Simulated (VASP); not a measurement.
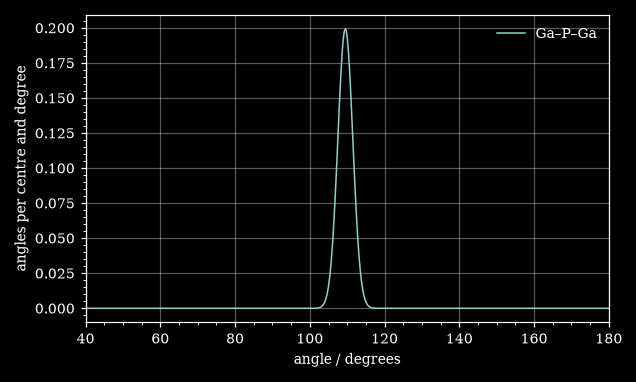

Bond-angle distributions computed from the structure of AlGaP2; each angle is a Gaussian of σ = 2.0°. Bonds counted: Ga–P up to 2.79 Å. Basis of the simulation: a cell listed in the Materials Project, as set up for an electronic-structure calculation.

Give the groups of angles for each curve.

Ga–P–Ga: 109° (1 per centre)

The structure has space group P-4m2 (No. 115); other forms of this composition would give other results.

Cost: the PBE single point behind this (4 atoms in its input) took 21 s on one MPI rank of AMD EPYC 9R45 (Zen 5). Launch command: `mpirun -np 1 vasp_std > vasp.out`. The host was shared with other jobs, which can slow a run.
